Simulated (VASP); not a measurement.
BN (space group R3m, No. 160). Coordinates: the end point of a relaxation with VASP Kohn-Sham DFT of a periodic cell, PBEsol, VASP PAW PBE potentials, recommended (VASP).

```
CELL_PARAMETERS angstrom
2.50505 0.00000 0.00000
-1.25253 2.16944 0.00000
0.00000 0.00000 10.27804
ATOMIC_POSITIONS crystal
N 0.66667 0.33333 0.00055
B 0.00000 0.00000 0.00035
N 0.33333 0.66667 0.33388
B 0.66667 0.33333 0.33369
N 0.00000 0.00000 0.66721
B 0.33333 0.66667 0.66702
```

Describe the stacking along c, with columns A (0, 0), B (1/3, 2/3), C (2/3, 1/3) of the hexagonal mesh.

B(A)+N(C) – N(B)+B(C) – N(A)+B(B) (three layers in 10.28 Å).

N layers alone: CBA, the cubic type.

B: three in-plane triangular sites, counted in one hexagonal cell. Three of the three gaps between N layers are empty, 3.43 Å wide.

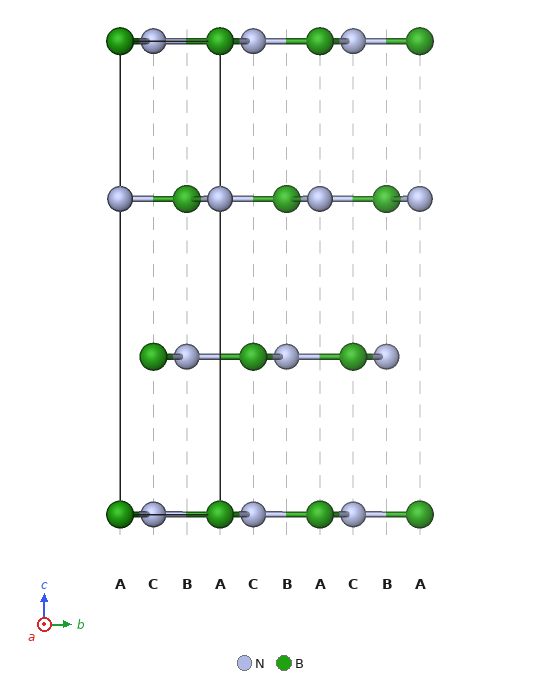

The picture looks along a close-packed row of the hexagonal mesh; c points upwards. The dashed lines mark the three columns A (0, 0), B (1/3, 2/3) and C (2/3, 1/3). The sequence starts with the first layer at or above the cell's origin.

The PBEsol cell relaxation behind this (2 atoms in its input) took 4.6 min of wall time on one MPI rank of Intel Xeon Platinum 8259CL (Skylake/Cascade Lake). Command: `mpirun -np 1 vasp_std > vasp.out`. The host was shared with other jobs, which can slow a run.
